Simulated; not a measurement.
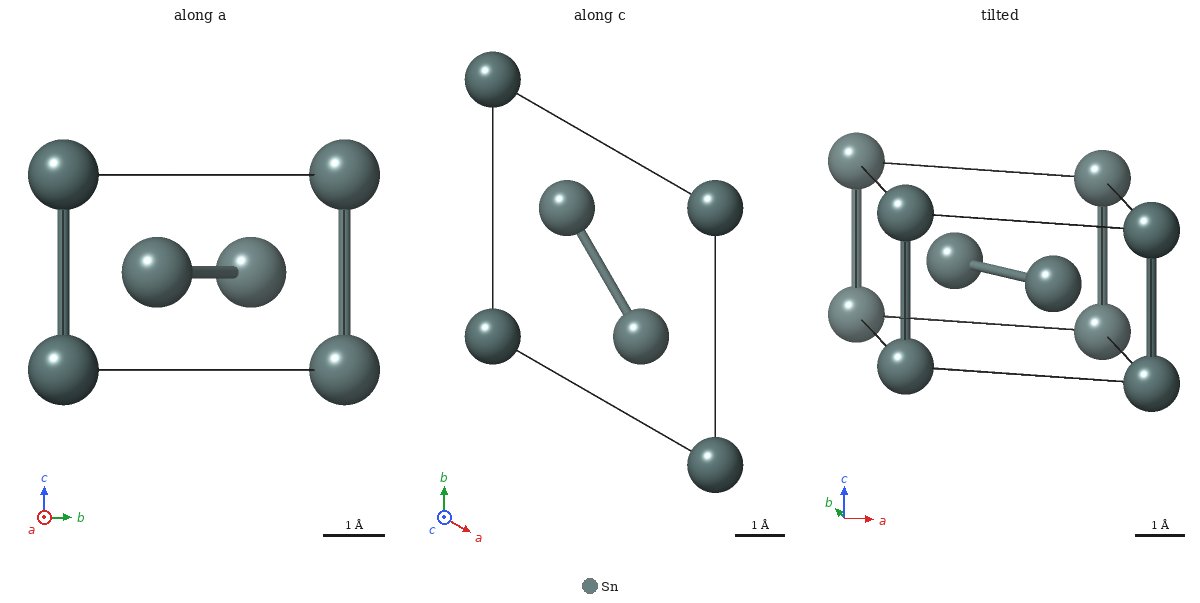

The image is a ball-and-stick drawing of a crystal, viewed along the a axis, along the c axis and slightly off an axis. Atoms at the boundary of the conventional unit cell (the box) are drawn once for each face, edge or corner they touch.

Cell dimensions are a = 5.331 Å, b = 5.331 Å, c = 3.205 Å, α = 90.00°, β = 90.00°, γ = 120.00°.

> How many atoms count towards one cell?

3 (tin), counting shared atoms by their share.

> Which of the 230 space groups is it?

P6/mmm (No. 191), with Sn on 1a and Sn on 2d.

> Which known structure type is this?

Ω phase (AlB₂-like).

The initial geometry was a structure listed in the Materials Project, with elements exchanged, so it need not be a known form of the compound. What is shown is the relaxed result from the program, DFT PBEsol, scalar-relativistic, plane waves, PAW.

Run time: the PBEsol cell relaxation behind this (3 atoms in its input) took 92 s of wall time on one thread of virtual AMD Turin (Zen 5), with a peak memory of 0.58 GiB. The host was shared with other jobs. The program was a development build.
